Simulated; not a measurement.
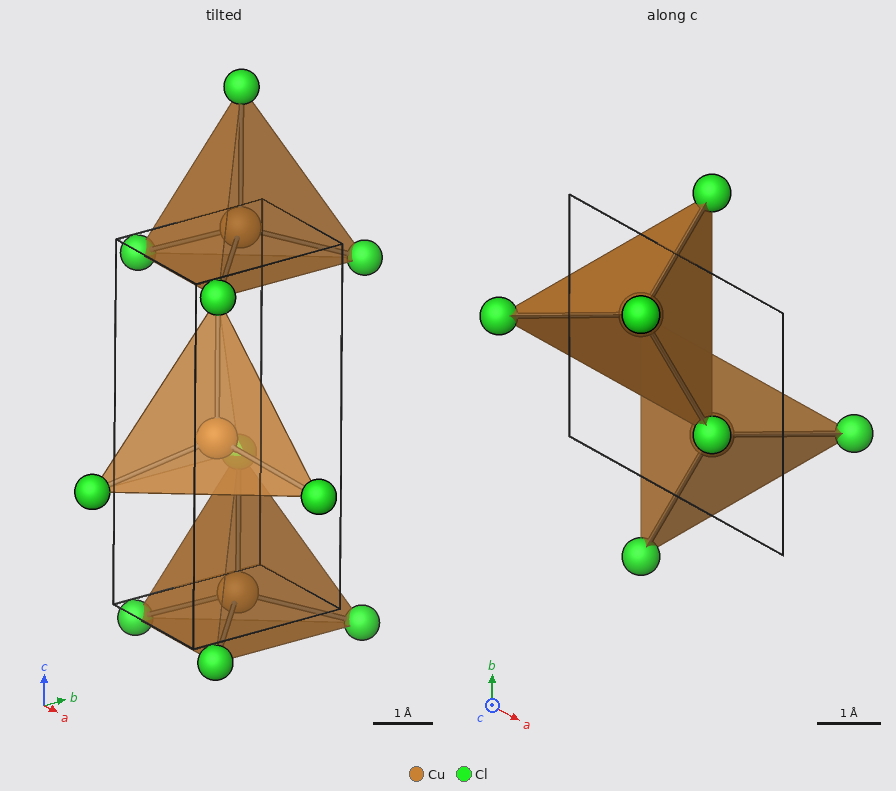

Drawn in the polyhedral manner and seen slightly off an axis and along the c axis. The parallelepiped is the unit cell. Some atoms of the next cells are drawn as well.

Lattice: a = 3.910 Å, b = 3.876 Å, c = 6.421 Å, α = 89.57°, β = 88.85°, γ = 119.13°.

The composition is CuCl.

**What are the neighbours of Cu?**

Each Cu has four Cl in a tetrahedral arrangement at about 2.4 to 2.5 Å.

**In how many dimensions do the bonds extend?**

The bonds build a three-dimensional framework.

**What structure would it have without the distortion?**

It is a distorted form of a primitive hexagonal structure, space group P6_3mc (No. 186) within 0.25 Å: wurtzite.

**Identify the polyhedra and their connectivity.**

The polyhedra are CuCl4 tetrahedra; they share corners.

The model was built from a structure as deposited in the Crystallography Open Database. The cell was then strained or its atoms displaced on purpose. The program was used for an electronic-structure calculation on it.

The run behind this (4 atoms in its input) took 4.1 min (wall time) on one thread of Intel Xeon 6975P-C (Granite Rapids), with a peak memory of 3.6 GiB. The host was shared with other jobs. The program was a development build.
